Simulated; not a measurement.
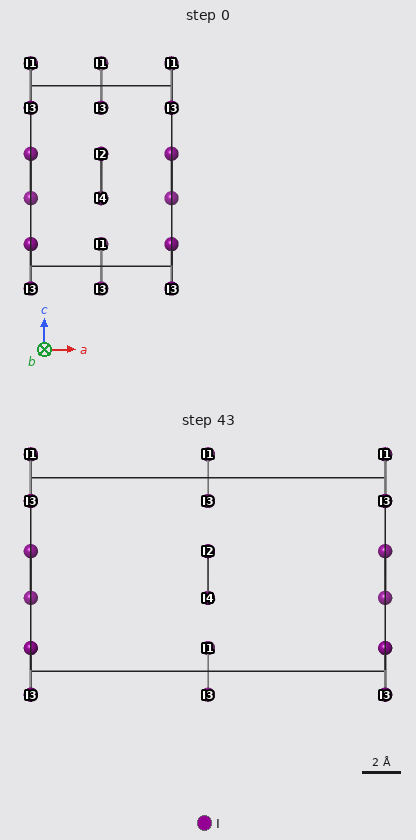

The structure of crystalline I (set up in Cmce) before (top) and after (bottom) a relaxation, at one scale.

The picture is a ball-and-stick view of the conventional cell (2 times the calculation's cell), seen along the b axis. Lengths and directions refer to the drawn axes.

Case: relaxed at -1 GPa.

Method: DFT PBEsol, scalar-relativistic, plane waves, PAW.

The input:
```yaml
crystal:
  lattice:
    - [3.7632820389, -2.2007144542, 0.0]
    - [3.7632820389, 2.2007144542, 0.0]
    - [0.0, 0.0, 9.6690762046]
  atoms:
    - { symbol: I, position: [0.8269763038, 0.1730236962, 0.1227686182] }
    - { symbol: I, position: [0.6730236962, 0.3269763038, 0.6227686182] }
    - { symbol: I, position: [0.1730236962, 0.8269763038, 0.8772313818] }
    - { symbol: I, position: [0.3269763038, 0.6730236962, 0.3772313818] }
basis:
  ecutwfc: 420
kpoints:
  mp_grid: { grid: [8, 8, 4] }
hamiltonian:
  xc: pbesol
scf:
  occupations: { method: gaussian, width: 0.02 }
output:
  forces: true
  stress: true
  eigenvalues: true
relax:
  adjacent_minimum: "off"
  f_tol: 0.008
  max_steps: 50
  cell: { stress_tol: 0.08, p_target: -1.0 }
```

Command:
```bash
dft run input.yaml --threads 1 --pin off --max-ram 2560MiB --backend cpu --events-out ev --progress --plain --runs-dir out
```

> Summarise the run.

The run was cut off at its time limit before the relaxation converged, so the last structure is only a point on the way. After 38 accepted moves (43 points after the start) the energy has risen by 193 meV per atom. With the target pressure of -1 GPa, the enthalpy E + pV changes by −385 meV per atom. Largest force component: 0.031 eV/Å at the start, 0.011 eV/Å at the end. Pressure: −0.28 GPa at the start and −0.85 GPa at the end. The line search rejected the trial step at point 4 of the run, counted from 0. At 4 points the geometry stayed and the basis and grid were re-selected for the new cell (energy shift of 21.0 meV per atom at most each time). The largest moves relative to the cell, 0.38 Å, are those of I1, I2, I3 and I4. I2 goes along +b. Cell: a 7.527 → 18.951 Å (+151.8 %), b 4.401 → 5.401 Å (+22.7 %), c 9.669 → 10.359 Å (+7.1 %). Volume +231.0 %. Among the contacts that change: I1–I4 3.301 → 3.808 Å, I1–I3 2.821 → 2.733 Å. The space group stays Cmce (No. 64). The run took 14 min on 1 thread of Intel(R) Xeon(R) 6975P-C (Granite Rapids) (shared host), peak memory 1.1 GiB.

Limits of the set-up: without a dispersion correction the spacing of layers or molecules that only dispersion holds together is unreliable.
